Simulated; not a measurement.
# Two runs on Ti3Al

System: Ti3Al (8 atoms in the cell).
Method of run 1: DFT PBE, scalar-relativistic, plane waves, PAW, no spin polarisation.

The structure derives from an entry of the Crystallography Open Database. Text and figures count atoms from 1; the logs count them from 0 in places.

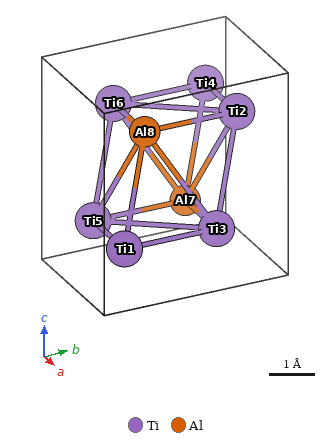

**Figure 1.** The input geometry (ball-and-stick view of the cell of the calculation, seen slightly off an axis; atoms are numbered from 1 in the order of the input). Near neighbours in the crystal (not all of them lie inside the picture): Ti has 4 Al at 2.86 to 2.88 Å and 8 Ti at 2.86 to 2.88 Å; Al has 12 Ti at 2.86 to 2.88 Å.

## Input file, run 1
```yaml
crystal:
  lattice:
    - [5.764, 0.0, 0.0]
    - [-2.882, 4.9917704274, 0.0]
    - [0.0, 0.0, 4.664]
  atoms:
    - { symbol: Ti, position: [0.8333, 0.1667, 0.25] }
    - { symbol: Ti, position: [0.6666, 0.8333, 0.75] }
    - { symbol: Ti, position: [0.8333, 0.6666, 0.25] }
    - { symbol: Ti, position: [0.1667, 0.8333, 0.75] }
    - { symbol: Ti, position: [0.3334, 0.1667, 0.25] }
    - { symbol: Ti, position: [0.1667, 0.3334, 0.75] }
    - { symbol: Al, position: [0.3333333333, 0.6666666667, 0.25] }
    - { symbol: Al, position: [0.6666666667, 0.3333333333, 0.75] }
basis:
  ecutwfc: 420
kpoints:
  mp_grid: { grid: [6, 6, 8] }
hamiltonian:
  xc: pbe
scf:
  occupations: { method: gaussian, width: 0.1 }
output:
  forces: true
  stress: true
  eigenvalues: true
  populations: true
```

Launched with:
```bash
dft run input.yaml --threads 2 --pin off --max-ram 5120MiB --backend cpu --events-out ev --progress --plain --runs-dir out
```

Hardware: 2 threads of Arm Neoverse V2, 24 GiB of memory available, shared host.

## Output, shortened to warnings, some set-up lines, iterations and results (run 1)
```
Basis set: ecut = 420 eV, 2667 PW (Γ), exchange–correlation on 80×80×64 points (8 copies of the dense FFT grid, shifted against one another)
Symmetry: 24 space group operations
k-points: 35 of 288
Initial density: superposition of atomic densities (neutral atoms: chi_scale 0, normalization atom), corrected by the library's trained network
[...]
SCF iter   1: F=—  HF=-16075.230340 eV  |F-HF|=—  |Δ(HF+E_count)|=         —  Δρ=4.44e-3  dr2=1.62e-2  ethr=1.77e-3  ⟨swp⟩=6.5  Hψ=6653  notcnv=0
SCF iter   2: F=—  HF=-16075.228635 eV  |F-HF|=—  |Δ(HF+E_count)|=   1.70e-3  Δρ=2.72e-3  dr2=8.23e-3  ethr=2.07e-5  ⟨swp⟩=1.8  Hψ=2112  notcnv=0
SCF iter   3: F=—  HF=-16075.227940 eV  |F-HF|=—  |Δ(HF+E_count)|=   6.95e-4  Δρ=7.22e-4  dr2=7.81e-4  ethr=1.06e-5  ⟨swp⟩=2.0  Hψ=2030  notcnv=0
SCF iter   4: F=—  HF=-16075.227770 eV  |F-HF|=—  |Δ(HF+E_count)|=   1.70e-4  Δρ=1.80e-4  dr2=5.88e-5  ethr=1.00e-6  ⟨swp⟩=2.7  Hψ=2658  notcnv=0
SCF iter   5: F=—  HF=-16075.227838 eV  |F-HF|=—  |Δ(HF+E_count)|=   6.74e-5  Δρ=5.85e-5  dr2=6.34e-6  ethr=7.54e-8  ⟨swp⟩=2.0  Hψ=2028  notcnv=0
SCF iter   6: F=—  HF=-16075.227836 eV  |F-HF|=—  |Δ(HF+E_count)|=   1.68e-6  Δρ=1.28e-5  dr2=2.55e-7  ethr=8.13e-9  ⟨swp⟩=2.0  Hψ=2121  notcnv=0
SCF iter   7: F=-16075.227836 eV  HF=-16075.227836 eV  |F-HF|=3.88e-9  |Δ(HF+E_count)|=   8.68e-8  Δρ=2.68e-6  dr2=7.97e-9  ethr=1.28e-10  ⟨swp⟩=10.0  Hψ=6095  notcnv=0
SCF 1 converged in 7 iterations: F = -16075.227836 eV  dr2 = 7.97e-9
SCF converged after 7 iterations
Free energy (F): -16075.227836 eV
Harris-Foulkes:  -16075.227836 eV  (|F-HF|=3.88e-9)
Internal energy: -16075.202919 eV  (E = F + TS)
E sigma→0 (E₀):  -16075.215378 eV
Entropy (-TS):   -0.024917 eV (-3.115 meV/atom)
Fermi energy:    12.057328 eV
--- Per-component energies (eV) ---
  E_band       = -978.582068
  E_kinetic    = 1682.176890
  E_local      = -5669.015346  (includes V_loc(G=0)·N_el)
  E_nonlocal   = 70.619006
  E_hartree    = 2381.423013
  E_xc         = -665.417416
  E_vxc        = -791.060492  (∫ρ·V_xc dr)
  E_paw        = -7221.476531  (= ΣΔE_a)
  E_vpaw       = -1034.148396  (= ΣTr[D̂ρ^β])
  E_aug_tail   = 0.000651  (compensation charges beyond the density's cutoff)
  E_ewald      = -6653.513186
  E_smearing   = -0.024917  (= −TS)
  E_closure    = 0.000000  (closes the sum)
  Σ components = -16075.227836   (vs F -16075.227836, Δ=0.00e0)
--- Forces (eV/Å), atoms counted from 1 ---
  atom   1  Ti    -0.30805353     0.17785479     0.00000000
  atom   2  Ti    -0.30805353    -0.17785479     0.00000000
  atom   3  Ti    -0.00000000    -0.35570958     0.00000000
  atom   4  Ti     0.30805353    -0.17785479     0.00000000
  atom   5  Ti     0.30805353     0.17785479     0.00000000
  atom   6  Ti     0.00000000     0.35570958     0.00000000
  atom   7  Al     0.00000000     0.00000000     0.00000000
  atom   8  Al     0.00000000    -0.00000000     0.00000000
  max |Σ_I F_I| component: 5.61e-17 eV/Å
--- Stress (GPa, compression-positive) ---
       -0.342828       0.000000       0.000000
        0.000000      -0.342828       0.000000
        0.000000       0.000000      -0.619113
  P = ⅓ Tr σ = -0.4349 GPa (-4.349 kbar)
--- Löwdin populations: 8 sites ---
  site symbol       q [e]
     0     Ti     11.6336
     1     Ti     11.6336
     2     Ti     11.6336
     3     Ti     11.6336
     4     Ti     11.6336
     5     Ti     11.6336
     6     Al      3.7951
     7     Al      3.7951
  spilling = 0.007799 (of n_electrons = 78.000000)
```

For run 2 the input was changed thus:
```diff
-  mp_grid: { grid: [6, 6, 8] }
+  mp_grid: { grid: [6, 6, 4] }
-  populations: true
```

How does run 2 compare with run 1?

The free energy of run 2 is 0.36 meV per atom higher, which measures how much it depends on this numerical setting. The largest force goes from 0.356 to 0.332 eV/Å. The number of SCF iterations is the same. The irreducible k-points go from 35 to 21. On the same kind of shared host run 2 took about 0.52 times as long.

## Output, shortened to warnings, some set-up lines, iterations and results (run 2)
```
Basis set: ecut = 420 eV, 2667 PW (Γ), exchange–correlation on 80×80×64 points (8 copies of the dense FFT grid, shifted against one another)
Symmetry: 24 space group operations
k-points: 21 of 144
Initial density: superposition of atomic densities (neutral atoms: chi_scale 0, normalization atom), corrected by the library's trained network
[...]
SCF iter   1: F=—  HF=-16075.226535 eV  |F-HF|=—  |Δ(HF+E_count)|=         —  Δρ=4.28e-3  dr2=1.55e-2  ethr=1.77e-3  ⟨swp⟩=6.5  Hψ=3962  notcnv=0
SCF iter   2: F=—  HF=-16075.225627 eV  |F-HF|=—  |Δ(HF+E_count)|=   9.08e-4  Δρ=2.62e-3  dr2=7.77e-3  ethr=1.99e-5  ⟨swp⟩=1.8  Hψ=1261  notcnv=0
SCF iter   3: F=—  HF=-16075.225034 eV  |F-HF|=—  |Δ(HF+E_count)|=   5.93e-4  Δρ=6.65e-4  dr2=6.55e-4  ethr=9.96e-6  ⟨swp⟩=2.0  Hψ=1219  notcnv=0
SCF iter   4: F=—  HF=-16075.224886 eV  |F-HF|=—  |Δ(HF+E_count)|=   1.48e-4  Δρ=1.67e-4  dr2=5.03e-5  ethr=8.40e-7  ⟨swp⟩=2.9  Hψ=1676  notcnv=0
SCF iter   5: F=—  HF=-16075.224961 eV  |F-HF|=—  |Δ(HF+E_count)|=   7.52e-5  Δρ=5.78e-5  dr2=5.84e-6  ethr=6.45e-8  ⟨swp⟩=2.0  Hψ=1216  notcnv=0
SCF iter   6: F=—  HF=-16075.224960 eV  |F-HF|=—  |Δ(HF+E_count)|=   1.52e-6  Δρ=1.28e-5  dr2=2.53e-7  ethr=7.49e-9  ⟨swp⟩=2.0  Hψ=1271  notcnv=0
SCF iter   7: F=-16075.224960 eV  HF=-16075.224960 eV  |F-HF|=4.48e-9  |Δ(HF+E_count)|=   7.92e-8  Δρ=2.82e-6  dr2=9.28e-9  ethr=1.28e-10  ⟨swp⟩=9.3  Hψ=3641  notcnv=0
SCF 1 converged in 7 iterations: F = -16075.224960 eV  dr2 = 9.28e-9
SCF converged after 7 iterations
Free energy (F): -16075.224960 eV
Harris-Foulkes:  -16075.224960 eV  (|F-HF|=4.48e-9)
Internal energy: -16075.186678 eV  (E = F + TS)
E sigma→0 (E₀):  -16075.205819 eV
Entropy (-TS):   -0.038282 eV (-4.785 meV/atom)
Fermi energy:    12.026745 eV
--- Per-component energies (eV) ---
  E_band       = -978.758945
  E_kinetic    = 1682.156900
  E_local      = -5668.771680  (includes V_loc(G=0)·N_el)
  E_nonlocal   = 70.602565
  E_hartree    = 2381.215410
  E_xc         = -665.414741
  E_vxc        = -791.056793  (∫ρ·V_xc dr)
  E_paw        = -7221.462597  (= ΣΔE_a)
  E_vpaw       = -1034.121818  (= ΣTr[D̂ρ^β])
  E_aug_tail   = 0.000651  (compensation charges beyond the density's cutoff)
  E_ewald      = -6653.513186
  E_smearing   = -0.038282  (= −TS)
  E_closure    = -0.000000  (closes the sum)
  Σ components = -16075.224960   (vs F -16075.224960, Δ=0.00e0)
--- Forces (eV/Å), atoms counted from 1 ---
  atom   1  Ti    -0.28776946     0.16614378     0.00000000
  atom   2  Ti    -0.28776946    -0.16614378     0.00000000
  atom   3  Ti    -0.00000000    -0.33228755     0.00000000
  atom   4  Ti     0.28776946    -0.16614378     0.00000000
  atom   5  Ti     0.28776946     0.16614378     0.00000000
  atom   6  Ti     0.00000000     0.33228755     0.00000000
  atom   7  Al     0.00000000     0.00000000     0.00000000
  atom   8  Al     0.00000000    -0.00000000     0.00000000
  max |Σ_I F_I| component: 1.84e-16 eV/Å
--- Stress (GPa, compression-positive) ---
       -0.276186       0.000000       0.000000
        0.000000      -0.276186       0.000000
        0.000000       0.000000      -0.622425
  P = ⅓ Tr σ = -0.3916 GPa (-3.916 kbar)
```

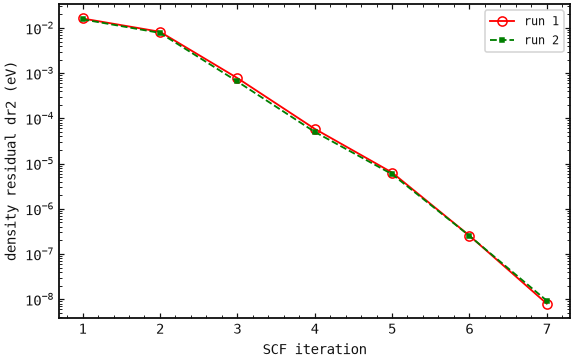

**Figure 2.** Convergence of the two runs: density residual dr2 against the SCF iteration. Run 1 takes 7 iterations in all, and run 2 takes 7.

## The two runs side by side

```tsv
quantity	run 1	run 2
outcome	converged	converged
free energy per atom (eV)	−2009.4035	−2009.4031
energy per atom, smearing taken to zero (eV)	−2009.4019	−2009.4007
gap on the mesh (eV)	0.00	0.00
pressure (GPa)	−0.43	−0.39
largest force (eV/Å)	0.356	0.332
SCF iterations	7	7
irreducible k-points	35	21
plane waves at Γ	2667	2667
wall time (shared host)	7.4 s	3.8 s
```
